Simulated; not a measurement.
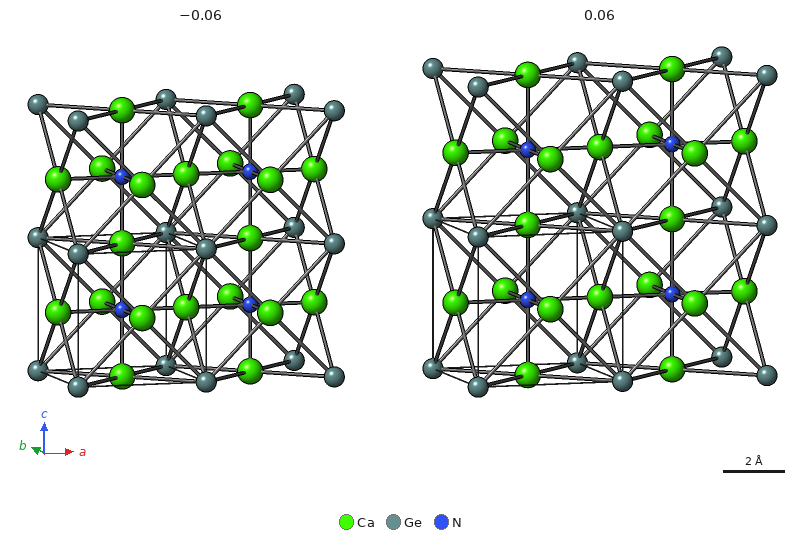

Crystalline Ca$_{3}$GeN (set up in Pm-3m), under equal strain along all axes (cell held, atoms fixed by symmetry), with energies (extrapolated to zero smearing) counted from the relaxed crystal, which is the row at zero. The picture shows the first and the last member. A ball-and-stick model of the cell of the calculation, repeated 2 × 1 × 2 with one cell outlined, seen slightly off an axis.

Computed with an electronic-structure code: DFT PBEsol, scalar-relativistic, plane waves, PAW. Settings: plane-wave cutoff 420 eV; k-point mesh 8 × 8 × 8; occupations gaussian; smearing width 0.1 eV; no spin polarisation.

| strain | energy (meV/atom) | a (Å) |
| --- | --- | --- |
| −0.06 | 158.46 | 4.469 |
| −0.04 | 66.01 | 4.565 |
| −0.02 | ? | ? |
| 0.0 | 0.00 | 4.755 |
| 0.02 | 13.53 | 4.850 |
| 0.04 | 51.11 | 4.945 |
| 0.06 | 108.33 | 5.040 |

> Estimate the missing row from the others, and compare with the calculation.

A parabola through three neighbouring rows (−0.06, −0.04, 0.0) gives, with Lagrange weights, (−0.3333)(158.46) + (1.0000)(66.01) + (0.3333)(0.00) = 13.20 meV/atom. The calculation gives 15.53 meV/atom (a = 4.660 Å). The estimate is 2.33 meV/atom too low. From the first member to the last: Ca–Ge 3.160 → 3.564 Å, Ca–Ca 3.160 → 3.564 Å, Ca–N 2.235 → 2.520 Å.

The whole series:

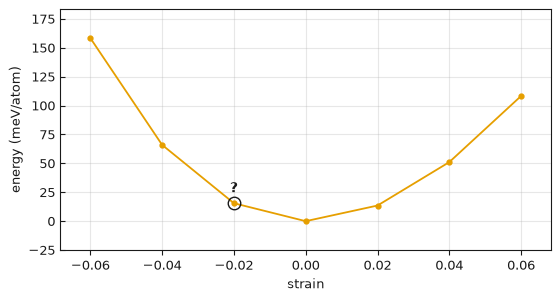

Each member starts from this one structure; whether another phase lies lower wasn't checked.

Cost: 7 of the runs behind this (PBEsol single point; inputs of 5 atoms) needed 1.6 to 7.7 s of wall time each (median 2.1 s), on one thread of AMD EPYC 9R45 (Zen 5) or Intel Xeon Platinum 8375C (Ice Lake). Launch command: `dft run input.yaml --threads 1 --pin off --max-ram 2560MiB --backend cpu --events-out ev --progress --plain --runs-dir out`. The hosts were shared, so the times are rough. The program was a development build.
